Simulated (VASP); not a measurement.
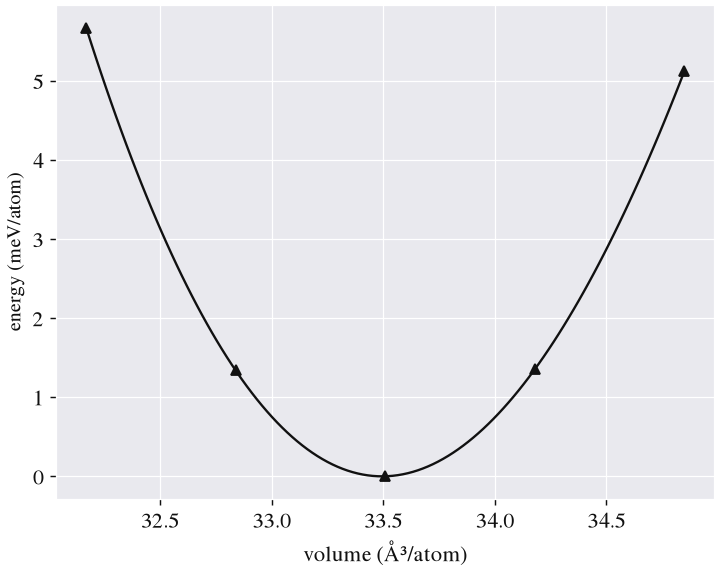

The figure shows the energy against volume.

Method: plane-wave DFT, no spin polarisation; energies at scaled volumes of the given cell, shape and fractions fixed, counted from the fit's minimum, third-order Birch-Murnaghan fit (VASP 6.6.1). Level: PBE with D3(BJ).

For which of these solids was it computed?
A. TiO₂, P4_2/mnm (No. 136)
B. Si, Fd-3m (No. 227)
C. MgI₂, P-3m1 (No. 164)

Answer. C, MgI₂: energy from 0.00 meV/atom to 5.67 meV/atom, V0 33.49 Å³/atom, B0 32.2 GPa. The others give: TiO₂, energy from 0.03 meV/atom to 14.62 meV/atom, V0 10.49 Å³/atom, B0 235 GPa; Si, energy from 0.00 meV/atom to 9.93 meV/atom, V0 19.91 Å³/atom, B0 91.9 GPa.

For MgI₂, limits of the calculation: the atomic fractions, and in a volume scan the shape, are frozen while scaling, which makes layered, chain and framework solids too stiff.

For TiO₂, limits of the calculation: the atomic fractions, and in a volume scan the shape, are frozen while scaling, which makes layered, chain and framework solids too stiff.

Cost: 18 timed runs behind this (PBE+D3(BJ) equation of state; inputs of 2 to 6 atoms) took 11 s to 3 min of wall time each (median 22 s), on 1 to 2 MPI ranks of various Intel Xeon processors. Launch command of the longest: `mpirun -np 1 vasp_std > vasp.out`. The hosts were shared, so the times are rough.
